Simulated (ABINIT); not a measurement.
System: zincblende CdSe, space group F-43m (No. 216), 2 atoms in the primitive cell; cubic a = 6.141 Å. Starting point: PBEsol, PseudoDojo NC SR PBEsol v0.4.1 standard, no spin polarisation, no spin-orbit coupling, 4×4×4 k mesh, 1279 eV cutoff, fixed occupations (ABINIT 10.8.3 (patched build)). Many-body step: COHSEX one shot with cutoff of the screening (Ha) 5.5, bands in the sums 76, wave-function cutoff in the screening (Ha) 28 and frequency treatment static.

In PBEsol the smallest gap over these k points is 0.41 eV, with direct gaps of 0.41 eV at Γ.

What does COHSEX one shot give?

Over the k points that were corrected, the smallest gap goes from 0.41 eV in PBEsol (direct at Γ) to 2.02 eV in COHSEX one shot (direct at Γ), a change of +1.61 eV (+395 %).

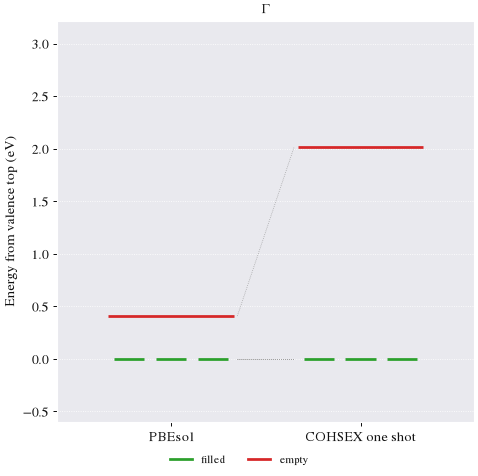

Levels at Γ in PBEsol and in COHSEX one shot, each set counted from its own valence top. Only the states that were corrected are drawn, so degenerate partners can be missing.

| k point | PBEsol direct gap (eV) | COHSEX one shot direct gap (eV) |
| --- | --- | --- |
| Γ | 0.41 | 2.02 |

The k mesh is coarse (spacing up to 0.44 Å⁻¹), so the values aren't converged. Bands and screening cutoff are small, so the values aren't converged. The k mesh is coarse for a many-body step. A filled d shell is in the valence without the s and p states of its shell, which makes GW gaps too small, often by several tenths of an eV. Spin-orbit coupling is left out, which matters for Se. The usual form of CdSe is wurtzite, though both occur. Bands, cutoffs and mesh are finite, so these values aren't at the basis limit.

Run time: the ABINIT run behind this (2 atoms in its input) took 4.2 min (wall time) on one thread of Intel Xeon 6975P-C (Granite Rapids). The command was `abinit run.abi > log 2>&1`. The host was shared, so the time is rough.
